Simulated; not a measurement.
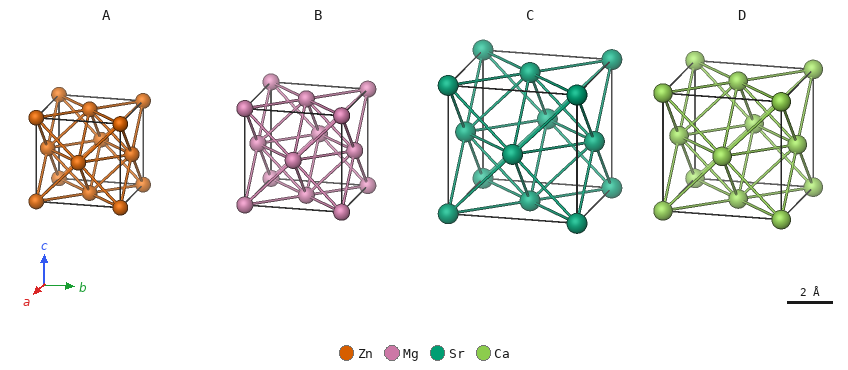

One structure type (space group Fm-3m for the parent) with different elements on its sites, each relaxed in cell and atoms to zero pressure (within 0.1 GPa). The picture is a ball-and-stick view of the conventional cell (4 times the calculation's cell), seen slightly off an axis. Lengths and directions refer to the drawn axes.

Computed with an electronic-structure code, DFT PBE, scalar-relativistic, plane waves, PAW. Settings: plane-wave cutoff 420 eV; occupations gaussian; smearing width 0.1 eV; no spin polarisation. The k-mesh is chosen for each cell (18×18×18, 16×16×16, 12×12×12, 14×14×14).

Q: Give the formulas, and rank the crystals by volume per atom, smallest first.

A: A = Zn (15.2 Å³), B = Mg (23.1 Å³), D = Ca (42.2 Å³), C = Sr (54.6 Å³).

Time and hardware: 4 of the runs behind this (PBE cell relaxation) took 4.3 to 16 s of wall time each, on one thread of Intel Xeon 6975P-C (Granite Rapids), where recorded. Some hosts were shared, and the program was a development build.
